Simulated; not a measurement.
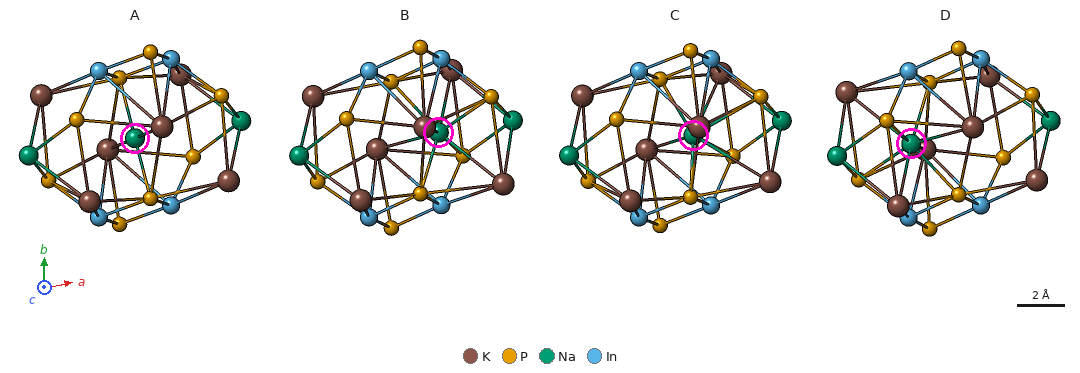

4 geometries from a converged minimum-energy path of a defect cell of composition K$_{8}$Na$_{3}$In$_{4}$P$_{8}$ with a Na vacancy (23 atoms in the cell), shuffled. The picture is a ball-and-stick view of the atoms within 5.2 Å of the middle of the path, seen along the c axis. The moving atom is ringed, with any periodic copies. Bonds to atoms that aren't drawn are left out.

Level of theory: DFT, PAW plane waves, PBE. Run with plane-wave cutoff 420 eV; k-point mesh 1 × 2 × 2; Fermi-Dirac smearing 0.1 eV; 3 movable images; climbing image; force threshold 0.05 eV/Å; iteration limit 40.

Which of them lies highest in energy?

A. In order along the path, whose images run from 0 to 4: D (image 0, 0.00 eV), A (image 2, +0.39 eV), C (image 3, +0.19 eV), B (image 4, 0.00 eV). It is a vacancy jump: a nearby atom moves into the empty site and leaves its own site empty. A Na atom travels furthest, 3.14 Å from end to end, along +a, on a straight line. At the highest image its nearest neighbour (P) is 2.72 Å away, against 2.94 Å at the start, and the surrounding atoms stand up to 0.31 Å off the mean of their end positions.

Limits of the set-up: the k-point mesh may be coarse for a cell with partly filled bands; the periodic images lie only 6.8 Å apart, so the values are limited by the cell's size.

The run took 2.1 min on 4 threads of Intel(R) Xeon(R) Platinum 8488C (Sapphire Rapids), with other jobs on the host, peak memory 2.6 GiB.
